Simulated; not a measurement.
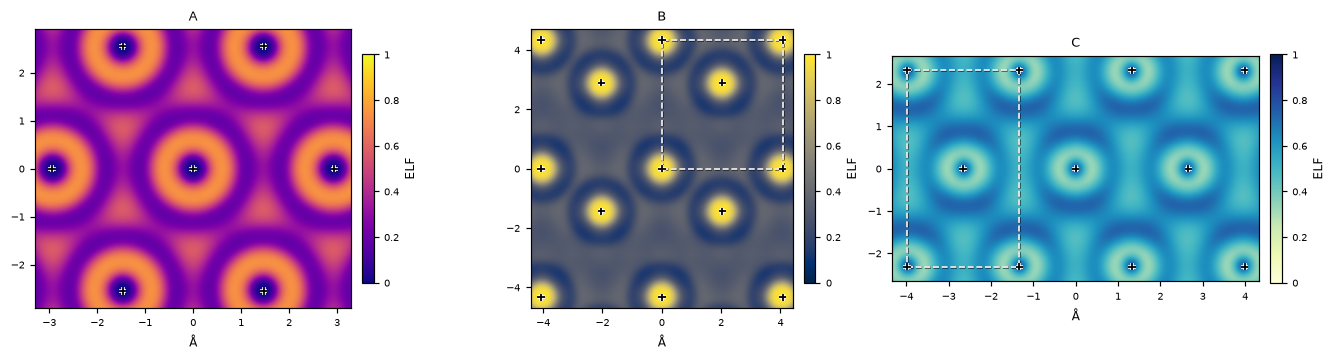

The electron localisation function of 3 systems, each on a plane through atoms (crosses mark nuclei in the plane).

Theory: Kohn-Sham DFT of a periodic cell, HSE06, built-in PAW.

System 1: Ta, the (111) plane of the conventional cell. Space group Fm-3m; computed pressure about 7 GPa in this cell.

System 2: Co, the (110) plane of the conventional cell. Space group P6₃/mmc; a cell that goes back to a database of computed crystals (as listed there, or changed since), not necessarily the ambient phase; computed pressure about −4 GPa in this cell; spin-polarised.

```
Co
1.0
     2.50453    0.00000    0.00000
    -1.25226    2.16899    0.00000
     0.00000    0.00000    4.07406
Co
2
Direct
  0.66667 0.33333 0.75000
  0.33333 0.66667 0.25000
```

System 3: Si, the (110) plane of the conventional cell. Space group I4/mmm; a cell that goes back to a database of computed crystals (as listed there, or changed since), not necessarily the ambient phase.

```
CELL_PARAMETERS angstrom
3.27538 0.00000 0.00000
0.00000 3.27538 0.00000
0.00000 0.00000 2.65815
ATOMIC_POSITIONS crystal
Si 0.00000 0.00000 0.00000
Si 0.50000 0.50000 0.50000
```

Question: Match each panel to its system.

Answer: Panel A is system 1, Ta: the plane holds Ta. Ta–Ta (2.94 Å): the ELF is about 0.30 at the midpoint. Panel B is system 2, Co: the plane holds Co. Co–Co (2.50 Å): the ELF is about 0.25 at the midpoint: no shared electron pair shows on this line. Panel C is system 3, Si: the plane holds Si. Si–Si (2.66 Å): the ELF peaks at about 0.65 between the atoms.

Time and hardware: 3 timed runs behind this (HSE06 single point) needed 9.9 to 40 s of wall time each, on one NVIDIA H100 GPU, with 2 threads of AMD EPYC 7R13 (Zen 3). The hosts were shared, so the times are rough. The program was a development build.
